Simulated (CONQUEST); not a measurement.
## A series of single points on WSi2

System: WSi2 (6 atoms in the cell).
Method: Kohn-Sham DFT of a periodic cell, PBE, PseudoDojo NC PBE, no spin polarisation (CONQUEST 1.3).

The 7 runs differ only in the geometry, by an even scaling of the cell at fixed fractional positions. The structure derives from an entry of the Crystallography Open Database.

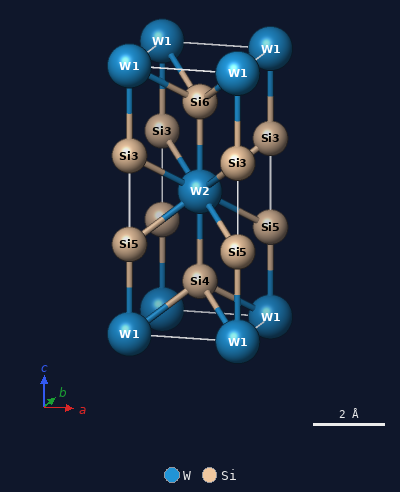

Figure 1. The structure of run 4 (ball-and-stick view of the cell of the calculation, seen slightly off an axis; atoms are numbered from 1 in the order of the input).

### Input of run 4
```
IO.Title Si2W
IO.Coordinates coords.dat
IO.FractionalAtomicCoords T
IO.Iprint 2
IO.Iprint_init 1
General.NumberOfSpecies 2
General.PseudopotentialType hamann
AtomMove.TypeOfRun static
AtomMove.FullStress T
Grid.PointsAlongX 32
Grid.PointsAlongY 32
Grid.PointsAlongZ 80
DM.SolutionMethod diagon
Diag.MPMesh T
Diag.GammaCentred T
Diag.MPMeshX 8
Diag.MPMeshY 8
Diag.MPMeshZ 4
Diag.kT 0.00183747
minE.SCTolerance 1e-6
SC.MaxIters 100
IO.AtomChargeOutput T
%block ChemicalSpeciesLabel
1 183.850 W
2 28.090 Si
%endblock
```

Command:
```bash
OMP_NUM_THREADS=1 Conquest
```

Lattice vectors (Å) and fractional positions of run 4:
```
   3.213800    0.000000    0.000000
   0.000000    3.213800    0.000000
   0.000000    0.000000    7.829900
W   0.000000  0.000000  0.000000
W   0.500000  0.500000  0.500000
Si  0.000000  0.000000  0.665300
Si  0.500000  0.500000  0.165300
Si  0.000000  0.000000  0.334700
Si  0.500000  0.500000  0.834700
```

Run 2 has the same physical settings and fractional positions; its lattice vectors (Å) are:
```
   3.170365    0.000000    0.000000
   0.000000    3.170365    0.000000
   0.000000    0.000000    7.724078
```

### Results, with one run withheld

| run | volume per atom (Å³) | free energy per atom, from the lowest run given (meV) | pressure (GPa) |
| --- | --- | --- | --- |
| 1 | 12.670 | 83.35 | 23.37 |
| 2 | 12.939 | ? | ? |
| 3 | 13.209 | 24.16 | 11.92 |
| 4 | 13.479 | 8.36 | 6.88 |
| 5 | 13.748 | 0.48 | 2.51 |
| 6 | 14.018 | 0.00 | −1.83 |
| 7 | 14.287 | 6.20 | −5.49 |

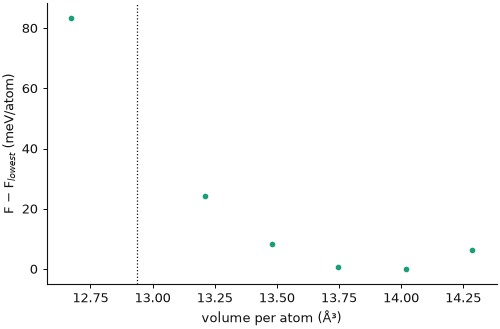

Figure 2. Free energy per atom of the runs given; the dotted line marks run 2.

Fit the runs given and predict run 2.

A cubic polynomial in V^(−2/3) (the Birch–Murnaghan form), fitted to the 6 runs given, misses them by at most 0.06 meV per atom. With x = V^(−2/3) − 0.17594 Å⁻², it reads F = 5.4798 + 4115.5 x + 6.9138e+05 x² − 3.8985e+05 x³ (meV per atom). At run 2 it gives 48.96 meV per atom, and the run itself gives 49.10. The slope of the fit gives a pressure −dF/dV of 17.50 GPa there, and the run prints 17.59 GPa. The two needn't agree exactly: the fit is approximate, and the printed stress is taken on a finite basis. The fit has its minimum at 13.901 Å³ per atom, where V d²F/dV² gives 213 GPa. Cell shape and fractional positions are held, so this is the stiffness under even scaling; the relaxed bulk modulus wasn't computed.

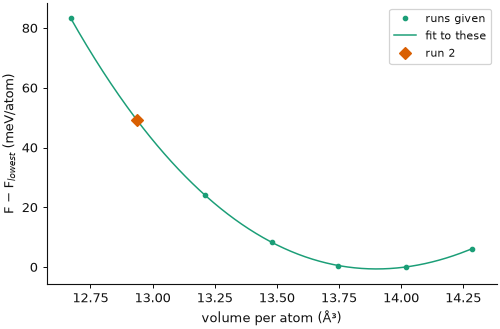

Figure 3. The fit and the withheld run.

### Some lines of the output (run 2)
```
[...]
          DFT Total Energy                 :      -168.646262620494525 Ha
          Free Energy (E-TS)               :      -168.646652850417212 Ha
          DFT Total Energy                 :      -168.646413857281914 Ha
          Free Energy (E-TS)               :      -168.646651578044782 Ha
          DFT Total Energy                 :      -168.646399088614089 Ha
          Free Energy (E-TS)               :      -168.646613734195711 Ha
          DFT Total Energy                 :      -168.646500214459309 Ha
          Free Energy (E-TS)               :      -168.646612862893335 Ha
          DFT Total Energy                 :      -168.646500417445964 Ha
          Free Energy (E-TS)               :      -168.646612389591269 Ha
          DFT Total Energy                 :      -168.646499934405682 Ha
      | Free Energy as E-TS      =      -168.646612389591269 Ha
      |* DFT total energy        =      -168.646499934405682 Ha
    force: Average pressure:     17.59262766 GPa
```

Notes: Spin–orbit coupling is left out, which matters for W. With a small basis of atomic orbitals these values can differ much from converged plane-wave results.

Timing: 7 timed runs behind this (PBE equation of state) needed 99 s to 1.8 min of wall time each (median 1.7 min), on one thread of Intel Xeon 6975P-C (Granite Rapids). The hosts were shared, so the times are rough.
